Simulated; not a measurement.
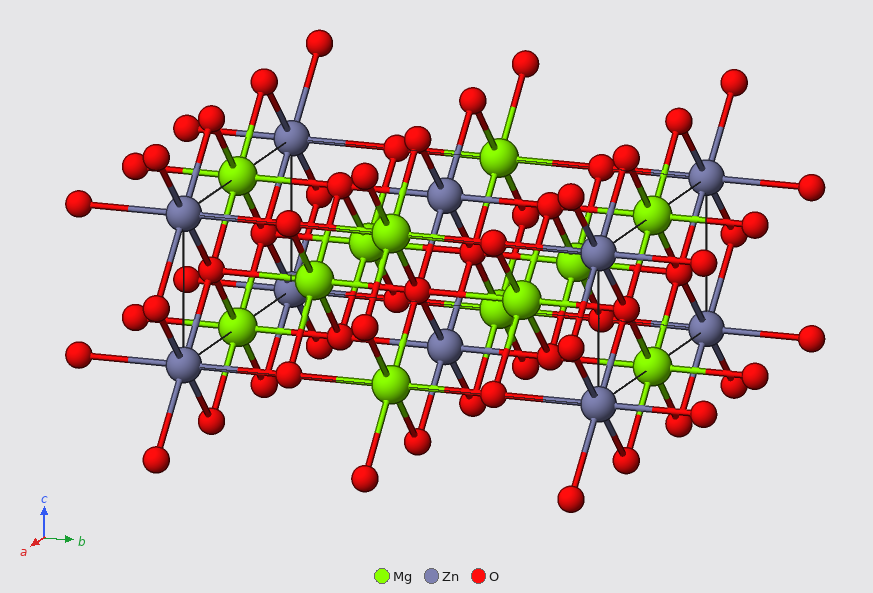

The crystal in a ball-and-stick representation, seen slightly off an axis. The wireframe shows the conventional unit cell. Some neighbours outside the box are added. Cell: a = 6.046 Å, b = 8.553 Å, c = 3.028 Å, α = 90.00°, β = 90.00°, γ = 90.00°.

The compound is Mg₃ZnO₄. Its lattice is base-centred orthorhombic, its space group Cmmm (No. 65). One cell contains 6 Mg, 2 Zn, 8 O, 16 atoms in all. Each Mg has six O in an octahedral arrangement at about 2.1 Å. Each Zn is bonded to six O in an octahedral arrangement at about 2.2 Å. O takes two kinds of site: 4i with five Mg and one Zn in an octahedral arrangement (about 2.1 Å to Mg, 2.2 Å to Zn); 4h with four Mg and two Zn in an octahedral arrangement (about 2.1 Å to Mg, 2.2 Å to Zn). The bonds build a three-dimensional framework.

The initial geometry was a structure listed in the Materials Project. Earlier steps of the study may have refined or changed the cell and positions. It was run through an electronic-structure code as a DFT input.

At this level of theory the cell isn't at rest (stretched, at -6 GPa), so its distances can differ from those at equilibrium, the more so the softer the solid.

The PBEsol single point behind this (16 atoms in its input) took 2.9 s on 4 threads of Arm Neoverse N1. The command was `dft run input.yaml --threads 4 --pin off --max-ram 5120MiB --backend cpu --events-out ev --progress --plain --runs-dir out`. The host was shared, and the program was a development build.
